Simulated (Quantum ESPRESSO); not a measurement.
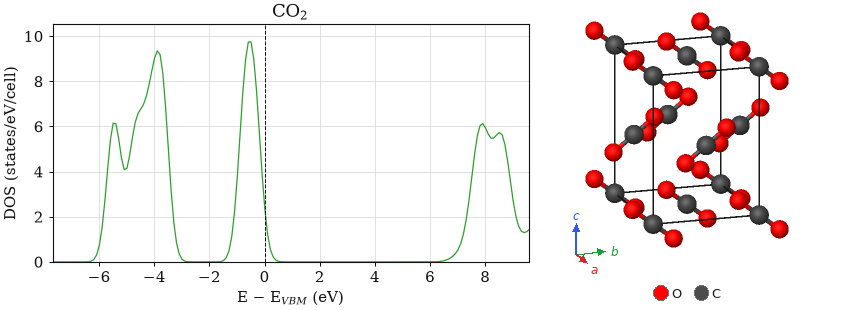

Density of states, beside the structure. Energies are counted from the top of the valence band. The DOS curve is built from the levels of the k mesh with Gaussians 0.55 eV wide, which also blur the band edges; ripples of that width can come from the mesh.

System: CO$_{2}$, space group Cmce, 6 atoms in the primitive cell.

```xyz
6
Lattice="2.6359 -2.3874 0.0000 2.6359 2.3874 0.0000 0.0000 0.0000 6.5872" Properties=species:S:1:pos:R:3 pbc="T T T"
O     2.6359    0.9239    4.0060
O     2.6359   -0.9239    2.5811
O     2.6359    1.4635    0.7124
O     2.6359   -1.4635    5.8747
C     2.6359    0.0000    3.2936
C     0.0000    0.0000    0.0000
```

Quantum ESPRESSO; PBEsol, GBRV 1.5 PBEsol, no spin polarisation, no spin-orbit coupling, 8×8×4 k mesh, 612 eV cutoff, Fermi-Dirac smearing of 0.05 eV.

Metal or insulator, going by the density of states?

There is a gap; over the k points computed it is 6.57 eV (indirect; the smallest direct gap on the k mesh is 7.13 eV).

LDA, GGA and most meta-GGA functionals understate gaps. The cell comes from a database of computed structures, and whether it is the stable form of this composition wasn't checked.

A run of the PBEsol band structure behind this (6 atoms in its input) took 32 s of wall time on 2 MPI ranks of Intel Xeon 6975P-C (Granite Rapids). The host was shared with other jobs. The version of Quantum ESPRESSO was 7.5.
